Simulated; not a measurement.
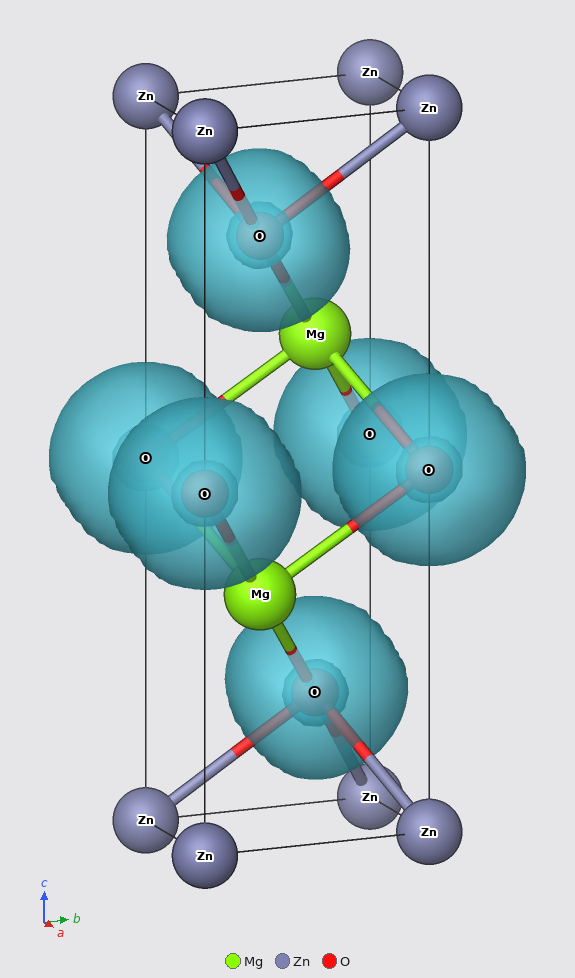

Figure. Mg$_{2}$ZnO$_{3}$. Isosurface of the electron localisation function at 0.65 (cyan), seen slightly off an axis. Only the valence region is drawn (cores and ρ < 0.01 e/Å³ removed). Sticks mark near contacts.

Space group P-3m1; a cell that goes back to a database of computed crystals (as listed there, or changed since), not necessarily the ambient phase.

Theory: DFT PBEsol, scalar-relativistic, plane waves, PAW.

Core electrons are frozen (PAW), and the valence fields are smoothed inside the atomic spheres.

```yaml
crystal:
  lattice:
    - [2.99686, 0.00000, 0.00000]
    - [-1.49843, 2.59536, 0.00000]
    - [0.00000, 0.00000, 7.30669]
  atoms:
    - { symbol: Mg, position: [0.33333, 0.66667, 0.66632] }
    - { symbol: Mg, position: [0.66667, 0.33333, 0.33368] }
    - { symbol: Zn, position: [0.00000, 0.00000, 0.00000] }
    - { symbol: O, position: [0.33333, 0.66667, 0.17119] }
    - { symbol: O, position: [0.66667, 0.33333, 0.82881] }
    - { symbol: O, position: [0.00000, 0.00000, 0.50000] }
```

**Where are the electrons localised?**

At this value the surface marks out three regions wrapped around O (the valence shell of each), counted in one cell of 6 atoms. Regions shared between cells count once. Profiles from the grid: Mg–O (2.10 Å): the ELF peaks at about 0.85 in the valence shell of O, 0.6 Å from its nucleus, and is about 0.30 at the midpoint: a closed-shell, largely ionic contact. Zn–O (2.14 Å): the ELF peaks at about 0.80 in the valence shell of O, 0.6 Å from its nucleus, and is about 0.20 at the midpoint: no shared electron pair shows on this line.

**Metal or insulator at this level of theory?**

It is gapped, with a Kohn–Sham gap of 3.1 eV on the k-point mesh (the band edges may lie off the mesh, which would make the gap smaller).

Timing: the PBEsol cell relaxation behind this (6 atoms in its input) needed 16 s of wall time on 4 threads of Arm Neoverse V2, with a peak memory of 0.44 GiB. The command was `dft run input.yaml --threads 4 --pin off --max-ram 9216MiB --backend cpu --events-out ev --progress --plain --runs-dir out`. The host was shared, so the time is rough. The program was a development build.
